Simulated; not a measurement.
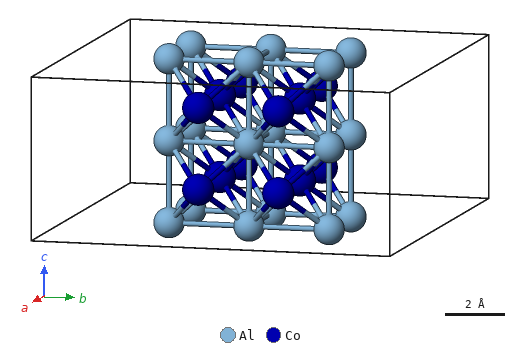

This is the input geometry for a relaxation of a wire of composition AlCo. A ball-and-stick model of the 2 repeat of the cell, with the vacuum cut short, seen slightly off an axis.

Case: wire along [0 0 1], 12 atoms a period.

Level of theory: DFT PBEsol, scalar-relativistic, plane waves, PAW.

Input
```yaml
crystal:
  lattice:
    - [14.6, 0.0, 0.0]
    - [0.0, 14.9, 0.0]
    - [0.0, 0.0, 2.8225855362]
  atoms:
    - { symbol: Al, position: [0.4033361118, 0.3105647291, 0.0] }
    - { symbol: Al, position: [0.4033361118, 0.5, 0.0] }
    - { symbol: Al, position: [0.4033361118, 0.6894352709, 0.0] }
    - { symbol: Al, position: [0.5966638882, 0.3105647291, 0.0] }
    - { symbol: Al, position: [0.5966638882, 0.5, 0.0] }
    - { symbol: Al, position: [0.5966638882, 0.6894352709, 0.0] }
    - { symbol: Co, position: [0.3066722235, 0.4052823646, 0.5] }
    - { symbol: Co, position: [0.3066722235, 0.5947176354, 0.5] }
    - { symbol: Co, position: [0.5, 0.4052823646, 0.5] }
    - { symbol: Co, position: [0.5, 0.5947176354, 0.5] }
    - { symbol: Co, position: [0.6933277765, 0.4052823646, 0.5] }
    - { symbol: Co, position: [0.6933277765, 0.5947176354, 0.5] }
basis:
  ecutwfc: 420
kpoints:
  mp_grid: { grid: [1, 1, 19] }
hamiltonian:
  xc: pbesol
scf:
  occupations: { method: gaussian, width: 0.05 }
output:
  forces: true
  stress: true
  eigenvalues: true
  populations: true
  write_density: true
  write_potential: true
  elf: true
  volumetric_format: npy
relax:
  adjacent_minimum: "off"
  f_tol: 0.02
  max_steps: 45
  cell: { fix: [a, b, alpha, beta, gamma], stress_tol: 0.03 }
```

Run as
```bash
dft run input.yaml --threads 4 --pin off --max-ram 11264MiB --backend cpu --events-out ev --progress --plain --runs-dir out
```

> Predict the outcome.

The largest moves relative to the structure's centre, 0.32 Å, are those of Al1, Al3, Al4 and Al6. Largest moves by element: Al 0.32 Å, Co 0.28 Å. Along the periodic axis the drawn cell goes c 5.645 → 5.280 Å (−6.5 %). Some distances before and after: Co11–Co12 2.823 → 2.302 Å, Al2–Al5 2.823 → 2.608 Å, Al1–Al1 2.823 → 2.640 Å, Al1–Al2 2.823 → 2.723 Å. New near contacts form: Co11–Co12 (2.82 → 2.30 Å), Co7–Co8 (2.82 → 2.30 Å). Among the angles between lasting bonds that change: Al5–Co12–Al6 109.5° → 105.9°, Al5–Co12–Al5 70.5° → 67.3°, Al6–Co12–Al6 70.5° → 67.8°. After 8 accepted moves (9 points after the start) the energy has fallen by 1.149 eV per cell of the calculation. The largest force component goes from 1.3 to 0.002 eV/Å. The SCF was repeated once at an unchanged geometry on a basis and grid sized afresh for the cell, which shifted the energy by 4.0 meV per cell of the calculation at most. The run took 2.8 min on 4 threads of Intel(R) Xeon(R) Platinum 8259CL CPU @ 2.50GHz (Skylake/Cascade Lake), on a shared host, peak memory 1.6 GiB.

Step by step:

```json
{"step": "0", "E − E(0), meV/atom": "0.00", "largest force component, eV/Å": "1.2660", "note": ""}
{"step": "1", "E − E(0), meV/atom": "-61.56", "largest force component, eV/Å": "0.5725", "note": ""}
{"step": "2", "E − E(0), meV/atom": "-82.41", "largest force component, eV/Å": "0.2602", "note": ""}
{"step": "3", "E − E(0), meV/atom": "-89.43", "largest force component, eV/Å": "0.1779", "note": ""}
{"step": "4", "E − E(0), meV/atom": "-93.42", "largest force component, eV/Å": "0.1457", "note": ""}
{"step": "5", "E − E(0), meV/atom": "-95.59", "largest force component, eV/Å": "0.2287", "note": ""}
{"step": "6", "E − E(0), meV/atom": "-96.02", "largest force component, eV/Å": "0.0561", "note": ""}
{"step": "7", "E − E(0), meV/atom": "-96.06", "largest force component, eV/Å": "0.0427", "note": ""}
{"step": "8", "E − E(0), meV/atom": "-96.11", "largest force component, eV/Å": "0.0019", "note": ""}
{"step": "9", "E − E(0), meV/atom": "-95.78", "largest force component, eV/Å": "0.0020", "note": "same geometry, new basis"}
```

After the run, drawn alike:

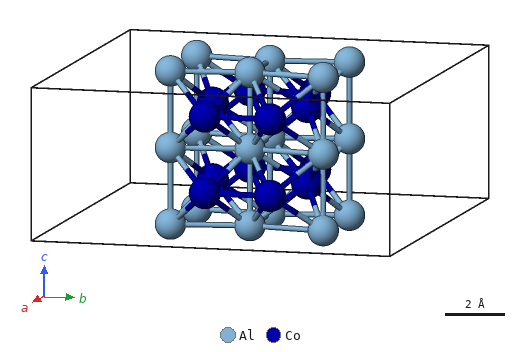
